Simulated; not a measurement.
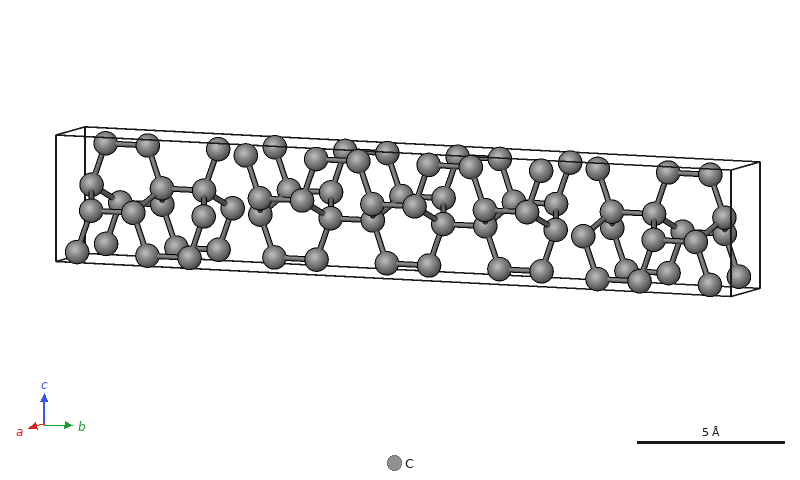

The crystal in a ball-and-stick representation, seen slightly off an axis. Thin lines show the conventional unit cell, with boundary atoms drawn in all their periodic places.

Lattice: a = 2.51 Å, b = 25.08 Å, c = 4.35 Å, α = 90.00°, β = 90.00°, γ = 90.00°.

Sticks mark C–C up to 1.76 Å (cut-off distances).

The composition is C.

**Lattice type?**

Face-centred orthorhombic.

**What extended units do the bonds make?**

The contacts within bonding distance build C layers parallel to (010).

It derives from an entry, possibly a prediction, of the Crystallography Open Database. The cell was then strained or its atoms displaced on purpose. A calculation with the program used it as input.

At this level of theory the run's own cell isn't at rest (forces up to 3.2 eV/Å), so its distances can differ from those at equilibrium, the more so the softer the solid.

Cost: a run of the PBE single point behind this (12 atoms in its input) took 6.3 s (wall time) on 2 threads of Arm Neoverse V2, with a peak memory of 0.37 GiB. The host was shared, so the time is rough. The program was a development build.
